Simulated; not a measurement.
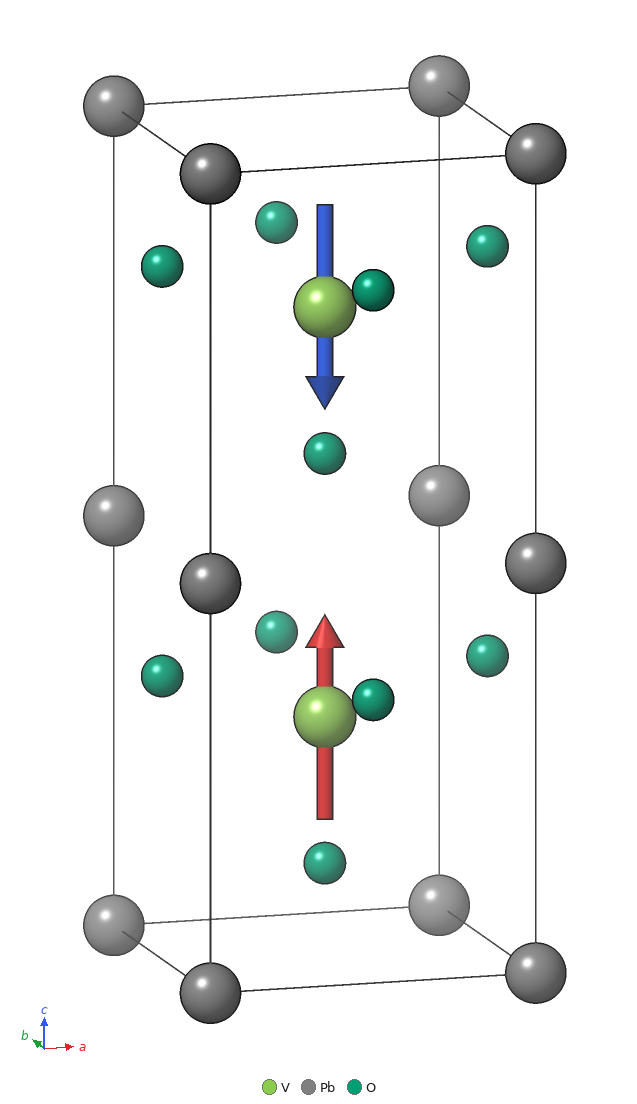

The image is a spheres-only drawing of a crystal, viewed slightly off an axis. The simulation cell is outlined; an atom on or near a face, edge or corner is repeated at each equivalent position. Arrows are the site magnetic moments above 0.25 μB (those induced on non-metal atoms are left out); longer means larger, and red and blue are up and down (without spin-orbit coupling the axis itself is arbitrary).

This is one of several states within 2 meV/atom of each other for VPbO3. The calculation used DFT, PAW plane waves, r2SCAN, with an energy cutoff of 500 eV, a 6×6×3 grid in reciprocal space, Fermi-Dirac smearing of 0.1 eV, collinear spins.

### Which kind of magnetic order is this?

Antiferromagnetic (within this cell). Site moments: 1 V +0.7 μB and 1 V −0.7 μB. The net spin moment of the whole cell is 0.0 μB.

The geometry is that of a measured structure from the Crystallography Open Database, scaled to 100.8 % of the listed volume, without relaxation. An electronic-structure calculation with the program was run on it.

At this level of theory the cell isn't at rest (force components up to 1.3 eV/Å), so its distances can differ from those at equilibrium, the more so the softer the solid, and its magnetic state may change on relaxation.

The run behind this (10 atoms in its input) took 1.9 min of wall time on 2 threads (processor not recorded). The program was a development build.
